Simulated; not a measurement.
System: a slab cut from InAs (slab content In₉As₈), space group F-43m (No. 216).

Structure:
```yaml
crystal:
  lattice:
    - [0.00000, 3.04370, 3.04370]
    - [3.04370, 0.00000, 3.04370]
    - [3.04370, 3.04370, 0.00000]
  atoms:
    - { symbol: In, position: [0.00000, 0.00000, 0.00000] }
    - { symbol: As, position: [0.75000, 0.75000, 0.75000] }
```

Method: spacing and rumpling of the atomic planes of a slab cut from the relaxed bulk cell along the Miller plane (conventional indices), bottom to top, after all atoms relax, plane waves with PAW datasets, Γ-centred k mesh. Level: PBEsol, no spin polarisation.

```json
{"setting": "space group in which the indices count", "value": "216"}
{"setting": "Miller index h", "value": "2"}
{"setting": "Miller index k", "value": "1"}
{"setting": "Miller index l", "value": "0"}
{"setting": "top plane", "value": "In"}
{"setting": "bottom plane", "value": "In"}
{"setting": "planes", "value": "17"}
{"setting": "surface cell", "value": "(1, 1)"}
{"setting": "slab thickness as cut", "value": "10.89 Å"}
{"setting": "vacuum", "value": "15 Å"}
{"setting": "surface area", "value": "41.43 Å²"}
{"setting": "surface a", "value": "6.087 Å"}
{"setting": "surface b", "value": "7.456 Å"}
{"setting": "surface angle", "value": "114.1 °"}
{"setting": "slab atoms", "value": "17"}
{"setting": "wave cutoff", "value": "420 eV"}
{"setting": "k mesh", "value": "6×5×1"}
{"setting": "occupations", "value": "Gaussian"}
{"setting": "smearing width", "value": "0.1 eV"}
{"setting": "boundary", "value": "dipole corrected"}
```

Describe the result: the spacing change of each pair of planes. The cases: 1–2; 2–3; 3–4; 4–5; 5–6; 6–7; 7–8; 8–9; 9–10; 10–11; 11–12; 12–13; 13–14; 14–15; 15–16; 16–17.

The least value, −1.027 Å, is that of 1–2, and the largest, 0.325 Å, that of 15–16.

```csv
pair of planes,spacing change (Å),spacing to next (Å),content of the two planes
1–2,-1.027,-0.346,In and As
2–3,0.321,1.001,As and In
3–4,-0.155,0.525,In and As
4–5,-0.059,0.622,As and In
5–6,0.214,0.894,In and As
6–7,-0.028,0.652,As and In
7–8,-0.157,0.523,In and As
8–9,0.105,0.786,As and In
9–10,0.110,0.791,In and As
10–11,-0.157,0.524,As and In
11–12,-0.031,0.650,In and As
12–13,0.213,0.893,As and In
13–14,-0.053,0.627,In and As
14–15,-0.163,0.518,As and In
15–16,0.325,1.006,In and As
16–17,-1.025,-0.345,As and In
```

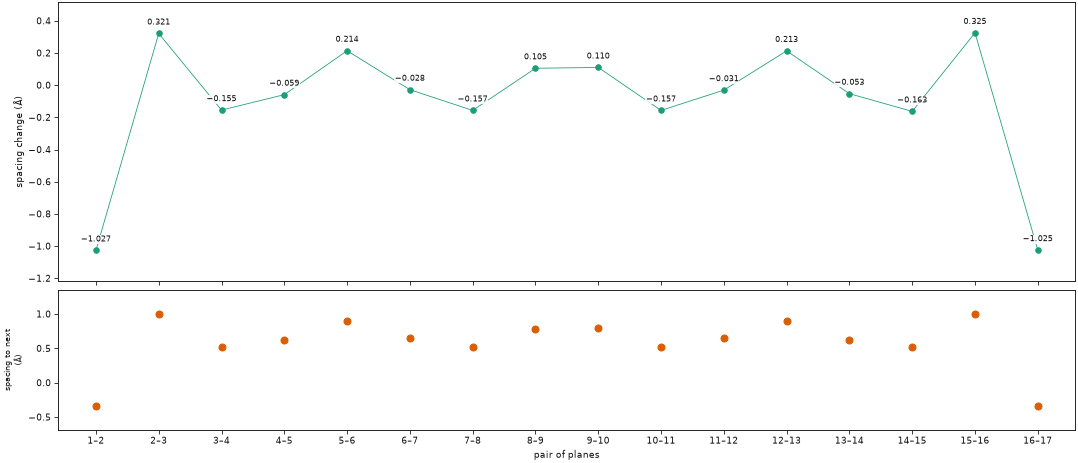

Note: the gap is small or closes, and spin-orbit coupling could change it; coarse k mesh; k mesh lowers the symmetry; the slab's middle relaxes too; xc potential rough in thin density.

Wall time of the runs: PBEsol cell relaxation (2 atoms), 39 s on one thread of Intel Xeon Platinum 8259CL (Skylake/Cascade Lake); PBEsol single point (2 runs, 2 to 17 atoms), 13 s to 3.7 min each on 2 threads of Arm Neoverse V2; PBEsol relaxation (17 atoms), 40 min on 2 threads of Arm Neoverse V2. Launch command of the longest: `dft run input.yaml --threads 2 --pin off --max-ram 5120MiB --backend cpu --events-out ev --progress --plain --runs-dir out`. This isn't a like-for-like benchmark. The hosts were shared, so the times are rough. The program was a development build.
